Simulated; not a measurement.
One cell, run at 4 values of the k-point mesh.
System: AgI (F-43m, 2 atoms in the cell).
Method: DFT, PBE, PAW with the program's default frozen-core files, scalar-relativistic; cutoff 420 eV, Fermi–Dirac smearing of 0.03 eV.
ΔE is the free energy less its value at the densest setting, 10×10×10.
Dashed lines or grey bands mark the tolerance: 1 meV/atom and 0.1 GPa.
Values: 2×2×2, 4×4×4, 5×5×5 and 10×10×10.

> How do the results converge (to 1 meV/atom and 0.1 GPa)?

The free energy at the last setting but one, 5×5×5, is still more than 1 meV/atom from the densest setting's value, so the scan doesn't show it converged. It is off by 320 meV/atom at 2×2×2, 9.9 meV/atom at 4×4×4 and 2.3 meV/atom at 5×5×5 (always above it). The pressure is within 0.1 GPa of the densest setting's value from 5×5×5 on. It is 5.2 GPa at 2×2×2, 2.4 GPa at 4×4×4 and 2.2 GPa at 10×10×10.

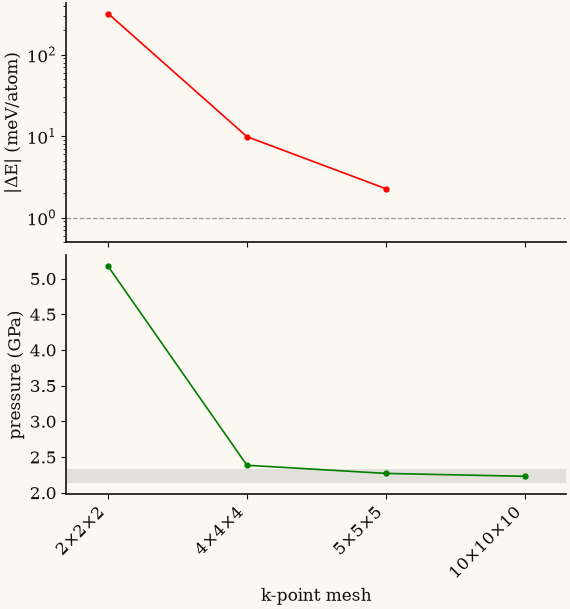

Timing: 4 timed runs behind this (inputs of 2 atoms) needed 2.2 to 5.4 s of wall time each, on one thread (processor not recorded). The program was a development build.
